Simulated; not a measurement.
```
Sb As
1.0
     3.82422    0.00000    0.00000
    -1.91211    3.31187    0.00000
     0.00000    0.00000   10.29514
Sb As
3 3
Direct
  0.33333 0.66667 0.16667
  0.00000 0.00000 0.50000
  0.66667 0.33333 0.83333
  0.00000 0.00000 0.00000
  0.66667 0.33333 0.33333
  0.33333 0.66667 0.66667
```

Space group R-3m; changed on purpose from its base cell (strain -0.050 along x and y, -0.050 along z, atoms carried along); computed pressure about 11 GPa in this cell.

These are results of DFT r2SCAN, scalar-relativistic, plane waves, PAW, not measurements.

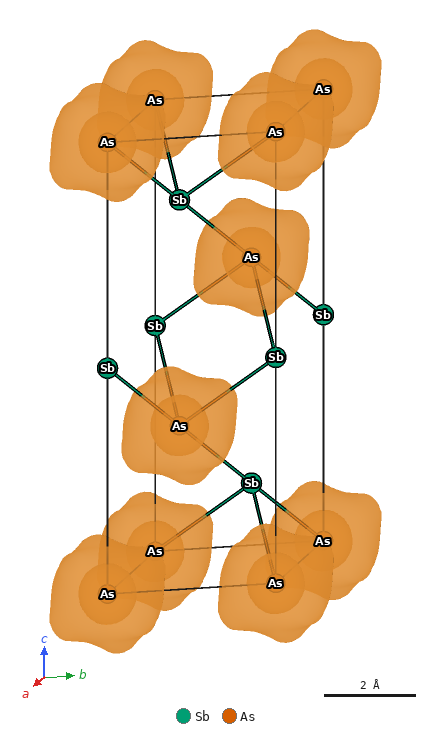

SbAs. Isosurface of the ELF at 0.55 (orange), seen slightly off an axis. Only the valence region is drawn (cores and ρ < 0.01 e/Å³ removed). Sticks mark near contacts.

Describe the localisation domains.

Answer. The surface consists of three regions on As in which the atom's valence shell and bonds are merged, counted in one cell of 6 atoms. Any copies at cell faces, edges or corners count once. Profiles from the grid: Sb–As (2.80 Å): the ELF is about 0.60 at the midpoint.

Does the calculation give a band gap?

Answer. It has no gap at the Fermi level at this level of theory.

Cost: the r2SCAN single point behind this (2 atoms in its input) took 27 s of wall time on one thread of Arm Neoverse V1, with a peak memory of 0.54 GiB. Command: `dft run input.yaml --threads 1 --pin off --max-ram 2560MiB --backend cpu --events-out ev --progress --plain --runs-dir out`. The host was shared, so the time is rough. The program was a development build.
